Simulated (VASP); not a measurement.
The VASP input:

POSCAR:
```
TiSi2
1.0
    0.0000000000      4.1175163063      4.2628978354
    2.3895119538      0.0000000000      4.2628978354
    2.3895119538      4.1175163063      0.0000000000
Ti Si
2 4
Direct
    0.7500000000      0.7500000000      0.7500000000
    0.5000000000      0.5000000000      0.5000000000
    0.4125656100      0.0874343900      0.4125656100
    0.0874343900      0.4125656100      0.0874343900
    0.1625656100      0.8374343900      0.1625656100
    0.8374343900      0.1625656100      0.8374343900
```

INCAR.step1:
```
SYSTEM = TiSi2
PREC     = Accurate       ! precision mode
ENCUT    = 520            ! plane-wave cutoff, eV
EDIFF    = 1E-6           ! SCF threshold, eV
ISMEAR   = 0              ! smearing method
SIGMA    = 0.02           ! smearing width, eV
LREAL    = .FALSE.        ! projectors in reciprocal space
LASPH    = .TRUE.         ! aspherical terms in the spheres
NELM     = 80             ! most SCF steps
ALGO     = Normal         ! electronic algorithm
ISIF     = 2              ! what is computed and relaxed
LWAVE    = .FALSE.        ! write WAVECAR
LCHARG   = .TRUE.         ! write CHGCAR
LMAXMIX  = 4              ! l up to which the mixer works
GGA      = PS             ! functional
NBANDS   = 29             ! bands
```

KPOINTS.step1:
```
Automatic mesh
0
G
  7 7 7
  0 0 0
```

INCAR.step2:
```
SYSTEM = TiSi2
PREC     = Accurate       ! precision mode
ENCUT    = 520            ! plane-wave cutoff, eV
EDIFF    = 1E-6           ! SCF threshold, eV
ISMEAR   = -5             ! smearing method
SIGMA    = 0.02           ! smearing width, eV
LREAL    = .FALSE.        ! projectors in reciprocal space
LASPH    = .TRUE.         ! aspherical terms in the spheres
NELM     = 80             ! most SCF steps
ALGO     = Normal         ! electronic algorithm
ISIF     = 2              ! what is computed and relaxed
LWAVE    = .FALSE.        ! write WAVECAR
LCHARG   = .FALSE.        ! write CHGCAR
LMAXMIX  = 4              ! l up to which the mixer works
GGA      = PS             ! functional
LORBIT   = 10             ! projections on sites
NBANDS   = 29             ! bands
NEDOS    = 1001           ! points of the DOS
ICHARG   = 11             ! starting density
```

KPOINTS.step2:
```
Automatic mesh
0
G
  11 11 11
  0 0 0
```

System: TiSi2, space group Fddd, 6 atoms in the primitive cell.

Computed with VASP 6.6.1: PBEsol, VASP PAW PBE potentials, release 64 (Ti_sv, Si), no spin polarisation, no spin-orbit coupling, 7×7×7 k mesh in the self-consistent step, 520 eV cutoff, Gaussian smearing of 0.02 eV.

What does the calculation give for the electronic structure?

It is a metal. The density of states at the Fermi level is about 2.3 per eV and cell (mean within 0.25 eV), or 0.38 per atom. By projected weight, the states within 0.3 eV of the Fermi level are Ti (82 %) and Si (18 %). The tallest peak in the window is at 2.7 eV.

The density of states was taken on a 11×11×11 mesh with the tetrahedron method. The PAW data sets were made with another functional. The cell is a database's computed one.

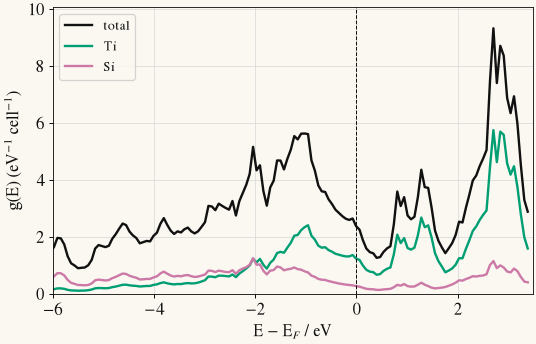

Density of states. Energies are counted from the Fermi level. The partial curves are projected inside the PAW spheres; the rest of the total lies in parts that aren't drawn and between the spheres.

Timing: the VASP run behind this (6 atoms in its input) took 7 min of wall time on one MPI rank of Intel Xeon Platinum 8488C (Sapphire Rapids). The command was `mpirun -np 1 vasp_std > vasp.out`. The host was shared with other jobs.
